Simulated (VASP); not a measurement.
Ge: single-point calculation (part 1 of 2)

- system: Ge (Fd-3m, 16 atoms in the cell)
- method: Kohn-Sham DFT of a periodic cell, PBEsol, VASP PAW PBE potentials, recommended, no spin polarisation (VASP 6.6.1)

The structure derives from an entry of the Crystallography Open Database. The run did not end well. It belongs to a series of runs on one base structure; here: grid = ENCUT=350 dk=0.9 cell=2x2x2 ISMEAR=0 SIGMA=0.05 LREAL=Auto EDIFF=1e-06.

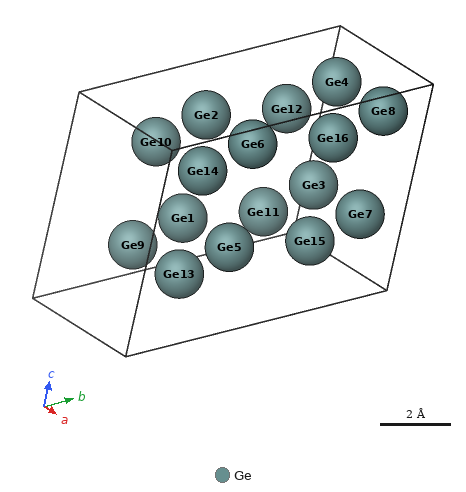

*The input geometry (spheres-only view of the cell of the calculation, seen slightly off an axis; atoms are numbered from 1 in the order of the input). An atom can appear more than once, as a periodic image.*

## Outcome

```json
{"quantity": "outcome", "value": "not converged"}
{"quantity": "space group (tolerance 0.01 Å)", "value": "Fd-3m (227)"}
{"quantity": "electrons treated", "value": "224"}
{"quantity": "free energy", "value": "−76.8590 eV"}
{"quantity": "gap on the k-point mesh", "value": "none (metallic)"}
{"quantity": "pressure", "value": "1.22 GPa"}
{"quantity": "largest force (length of the vector)", "value": "under 0.001 eV/Å"}
{"quantity": "hardware", "value": "1 thread of Intel Xeon (Granite Rapids), 120 GiB of memory available, shared host"}
```

## What went wrong

Settings noted for this run: grid = ENCUT=350 dk=0.9 cell=2x2x2 ISMEAR=0 SIGMA=0.05 LREAL=Auto EDIFF=1e-06. The run did not converge. Its last values aren't those of a finished run.

## INCAR
```
SYSTEM = Ge
ALGO = Fast
EDIFF = 1E-6
ENCUT = 350
GGA = PS
ISIF = 2
ISMEAR = 0
LASPH = .True.
LCHARG = .False.
LREAL = Auto
LWAVE = .False.
NBANDS = 120
NELM = 120
PREC = Accurate
SIGMA = 0.05
```

## KPOINTS
```
k-points
0
Gamma
  2 2 2
  0 0 0
```

## POSCAR
```
Ge
1.0
    0.0000000000      5.6578200000      5.6578200000
    5.6578200000      0.0000000000      5.6578200000
    5.6578200000      5.6578200000      0.0000000000
Ge
16
Direct
    0.3750000000      0.3750000000      0.3750000000
    0.3750000000      0.3750000000      0.8750000000
    0.3750000000      0.8750000000      0.3750000000
    0.3750000000      0.8750000000      0.8750000000
    0.8750000000      0.3750000000      0.3750000000
    0.8750000000      0.3750000000      0.8750000000
    0.8750000000      0.8750000000      0.3750000000
    0.8750000000      0.8750000000      0.8750000000
    0.2500000000      0.2500000000      0.2500000000
    0.2500000000      0.2500000000      0.7500000000
    0.2500000000      0.7500000000      0.2500000000
    0.2500000000      0.7500000000      0.7500000000
    0.7500000000      0.2500000000      0.2500000000
    0.7500000000      0.2500000000      0.7500000000
    0.7500000000      0.7500000000      0.2500000000
    0.7500000000      0.7500000000      0.7500000000
```

Launch command:
```bash
cat potpaw_PBE.64/Ge_d/POTCAR > POTCAR
mpirun -np 1 vasp_std > vasp.out
```

## OSZICAR
```
N       E                     dE             d eps       ncg     rms          rms(c)
DAV:   1     0.316687091357E+04    0.31669E+04   -0.79722E+04   816   0.427E+03
DAV:   2     0.641283693040E+03   -0.25256E+04   -0.24837E+04   720   0.108E+03
DAV:   3     0.865474216977E+01   -0.63263E+03   -0.61976E+03   760   0.284E+02
DAV:   4    -0.733717925732E+02   -0.82027E+02   -0.77009E+02   816   0.103E+02
DAV:   5    -0.780237683498E+02   -0.46520E+01   -0.45643E+01   776   0.244E+01    0.986E+00
RMM:   6    -0.772055956123E+02    0.81817E+00   -0.16918E+00   843   0.495E+00    0.565E+00
RMM:   7    -0.768001964844E+02    0.40540E+00   -0.11469E+00   854   0.407E+00    0.483E-01
RMM:   8    -0.768353586418E+02   -0.35162E-01   -0.28540E-01   866   0.186E+00    0.369E-01
RMM:   9    -0.768441823042E+02   -0.88237E-02   -0.71944E-02  1038   0.809E-01    0.393E-01
RMM:  10    -0.768463064966E+02   -0.21242E-02   -0.16086E-02   961   0.273E-01    0.190E-01
[... 100 further cycles ...]
RMM: 111    -0.768588378651E+02   -0.21859E-04   -0.21830E-04   123   0.184E-03    0.281E-04
RMM: 112    -0.768588591657E+02   -0.21301E-04   -0.21328E-04   211   0.232E-03    0.340E-04
RMM: 113    -0.768588798823E+02   -0.20717E-04   -0.20824E-04   112   0.286E-03    0.519E-04
RMM: 114    -0.768589002428E+02   -0.20361E-04   -0.20321E-04   156   0.231E-03    0.392E-04
RMM: 115    -0.768589200498E+02   -0.19807E-04   -0.19825E-04   147   0.239E-03    0.373E-04
RMM: 116    -0.768589394576E+02   -0.19408E-04   -0.19332E-04   265   0.199E-03    0.177E-04
RMM: 117    -0.768589582810E+02   -0.18823E-04   -0.18853E-04   104   0.174E-03    0.236E-04
RMM: 118    -0.768589766660E+02   -0.18385E-04   -0.18392E-04   106   0.178E-03    0.252E-04
RMM: 119    -0.768589945498E+02   -0.17884E-04   -0.17968E-04    96   0.224E-03    0.338E-04
RMM: 120    -0.768590121342E+02   -0.17584E-04   -0.17528E-04   134   0.177E-03
   1 F= -.76859012E+02 E0= -.76853163E+02  d E =-.116980E-01
```

## Parts of OUTCAR
```
SYSTEM = Ge
   EDIFF = 1E-6
   ENCUT = 350
   GGA = PS
   ISIF = 2
   ISMEAR = 0
   LASPH = .True.
   LREAL = Auto
   NELM = 120
   PREC = Accurate

 Found      3 irreducible k-points:

 Following reciprocal coordinates:
            Coordinates               Weight
  0.000000  0.000000  0.000000      1.000000
  0.500000  0.000000  0.000000      4.000000
  0.500000  0.500000  0.000000      3.000000
   k-points           NKPTS =      3   k-points in BZ     NKDIM =      3   number of bands    NBANDS=    120
   number of dos      NEDOS =    301   number of ions     NIONS =     16
   total plane-waves  NPLWV = 125000
   dimension x,y,z NGX =    50 NGY =   50 NGZ =   50
   dimension x,y,z NGXF=   100 NGYF=  100 NGZF=  100
   ions per type =              16
   NGX,Y,Z   is equivalent  to a cutoff of  10.39, 10.39, 10.39 a.u.
   NGXF,Y,Z  is equivalent  to a cutoff of  20.78, 20.78, 20.78 a.u.
 SYSTEM =  Ge
   PREC   = accura    normal or accurate (medium, high low for compatibility)
   ISTART =      0    job   : 0-new  1-cont  2-samecut
   ICHARG =      2    charge: 1-file 2-atom 10-const
   ISPIN  =      1    spin polarized calculation?
   LNONCOLLINEAR =      F non collinear calculations
   LSORBIT =      F    spin-orbit coupling
   LASPH  =      T    aspherical Exc in radial PAW
   ENCUT  =  350.0 eV  25.72 Ry    5.07 a.u.  12.21 12.21 12.21*2*pi/ulx,y,z
   NELM   =    120;   NELMIN=  2; NELMDL= -5     # of ELM steps
   EDIFF  = 0.1E-05   stopping-criterion for ELM
   LREAL  =      T    real-space projection
   EDIFFG = 0.1E-04   stopping-criterion for IOM
   NSW    =      0    number of steps for IOM
   IBRION =     -1    ionic relax: 0-MD 1-quasi-New 2-CG
   NFREE  =      0    steps in history (QN), initial steepest desc. (CG)
   ISIF   =      2    stress and relaxation
   ISYM   =      2    0-nonsym 1-usesym 2-fastsym
   POTIM  = 0.5000    time-step for ionic-motion
   TEBEG  =    0.0;   TEEND  =   0.0 temperature during run
   PSTRESS=    0.0 pullay stress
   NELECT =     224.0000    total number of electrons
   NUPDOWN=      -1.0000    fix difference up-down
   EMIN   =  10.00;   EMAX   =-10.00  energy-range for DOS
   EFERMI =   0.00;   METHOD = LEGACY
   ISMEAR =     0;   SIGMA  =   0.05  broadening in eV -4-tet -1-fermi 0-gaus
   EFERMI_NEDOS =   21; number of points for ismear=-14 and -15
   IALGO  =     68    algorithm
   IMIX   =      4    mixing-type and parameters
     AMIX     =   0.40;   BMIX     =  1.00
     AMIX_MAG =   1.60;   BMIX_MAG =  1.00
  volume/ion in A,a.u.               =      22.64       152.78
  Fermi-wavevector in a.u.,A,eV,Ry     =   1.394756  2.635708 26.468033  1.945346
  Thomas-Fermi vector in A             =   2.518275
   LORBIT       =      0    0 simple, 1 ext, 2 COOP (PROOUT), +10 PAW based schemes
   GGA     = PS    functional components
   LHFCALC =     F    Hartree Fock is set to
   AEXX    =    0.0000 exact exchange contribution
   IVDW    =     0    specifies the selected vdW correction
   LEPSILON=     F    determine dielectric tensor
   LRPA    =     F    only Hartree local field effects (RPA)
 non-spin polarized calculation
 RMM-DIIS sequential band-by-band and
 Gauss-broadening in eV      SIGMA  =   0.05
  energy-cutoff  :      350.00
  volume of cell :      362.22
 maximum number of plane-waves:      5410
 NGX is ok and might be reduce to    50
   NGX = 25   NGY = 25   NGZ = 25

 number of electron     223.9999944 magnetization

 Free energy of the ion-electron system (eV)
  ---------------------------------------------------
  ext. energy  EPLUGINS =         0.00000000
  ---------------------------------------------------
  free energy    TOTEN  =       -76.85901213 eV

  energy without entropy =      -76.84731414  energy(sigma->0) =      -76.85316314

 E-fermi :   4.9320     XC(G=0): -10.0991     alpha+bet :-10.4155

 val. band max:        4.9126703069   @ k =   0.0000   0.0000   0.0000
 cond. band min:       5.0226131610   @ k =   0.0000   0.0000   0.0000
 fundamental gap:      0.1099428541
 Fermi energy:         4.9320310936

 k-point     1 :       0.0000    0.0000    0.0000
  band No.  band energies     occupation
      1     -19.8538      2.00000
      2     -19.8538      2.00000
      3     -19.8538      2.00000
      4     -19.8538      2.00000
      5     -19.8538      2.00000
      6     -19.8538      2.00000
      7     -19.8443      2.00000
      8     -19.8443      2.00000
      9     -19.8443      2.00000
     10     -19.8443      2.00000
     11     -19.8443      2.00000
     12     -19.8443      2.00000
     13     -19.8443      2.00000
     14     -19.8443      2.00000
     15     -19.8198      2.00000
     16     -19.8198      2.00000
     17     -19.8198      2.00000
     18     -19.8021      2.00000
     19     -19.8021      2.00000
     20     -19.8021      2.00000
     21     -19.8021      2.00000
     22     -19.7840      2.00000
     23     -19.7840      2.00000
     24     -19.7684      2.00000
     25     -19.7684      2.00000
     26     -19.7684      2.00000
     27     -19.7684      2.00000
     28     -19.7684      2.00000
     29     -19.7684      2.00000
     30     -19.7419      2.00000
     31     -19.7419      2.00000
     32     -19.7419      2.00000
     33     -19.7419      2.00000
     34     -19.7419      2.00000
     35     -19.7419      2.00000
     36     -19.7419      2.00000
     37     -19.7419      2.00000
     38     -19.6682      2.00000
     39     -19.6682      2.00000
     40     -19.6682      2.00000
     41     -19.6681      2.00000
     42     -19.6681      2.00000
     43     -19.6681      2.00000
     44     -19.6103      2.00000
     45     -19.6103      2.00000
     46     -19.6103      2.00000
     47     -19.6103      2.00000
     48     -19.6103      2.00000
     49     -19.6103      2.00000
     50     -19.6062      2.00000
     51     -19.6062      2.00000
     52     -19.6062      2.00000
     53     -19.6062      2.00000
     54     -19.6062      2.00000
     55     -19.6062      2.00000
     56     -19.6062      2.00000
     57     -19.6062      2.00000
     58     -19.5922      2.00000
     59     -19.5922      2.00000
     60     -19.5922      2.00000
     61     -19.5922      2.00000
     62     -19.5714      2.00000
     63     -19.5714      2.00000
     64     -19.5714      2.00000
     65     -19.5579      2.00000
     66     -19.5579      2.00000
     67     -19.5304      2.00000
     68     -19.5304      2.00000
     69     -19.5304      2.00000
     70     -19.5304      2.00000
     71     -19.5304      2.00000
     72     -19.5304      2.00000
     73     -19.5304      2.00000
     74     -19.5304      2.00000
     75     -19.5163      2.00000
     76     -19.5163      2.00000
     77     -19.5163      2.00000
     78     -19.5163      2.00000
     79     -19.5163      2.00000
     80     -19.5163      2.00000
     81      -7.8950      2.00000
     82      -5.7939      2.00000
     83      -5.7939      2.00000
     84      -5.7939      2.00000
     85      -5.7939      2.00000
     86      -3.9968      2.00000
     87      -3.9968      2.00000
     88      -3.9968      2.00000
     89      -3.9968      2.00000
     90      -3.9968      2.00000
     91      -3.9968      2.00000
     92      -2.7269      2.00000
     93      -2.7269      2.00000
     94      -2.7269      2.00000
     95      -2.7269      2.00000
     96       1.8093      2.00000
     97       1.8093      2.00000
     98       1.8093      2.00000
     99       1.8093      2.00000
    100       1.8093      2.00000
    101       1.8093      2.00000
    102       3.4935      2.00000
    103       3.4935      2.00000
    104       3.4935      2.00000
    105       3.4935      2.00000
    106       3.4935      2.00000
    107       3.4935      2.00000
    108       3.4935      2.00000
    109       3.4935      2.00000
    110       4.9069      1.52287
    111       4.9073      1.51511
    112       4.9074      1.51478
    113       4.9127      1.41604
    114       5.0226      0.01041
    115       5.0226      0.01040
    116       5.0226      0.01040
    117       5.4456      0.00000
    118       5.5564      0.00000
    119       5.5564      0.00000
    120       5.5564      0.00000
```
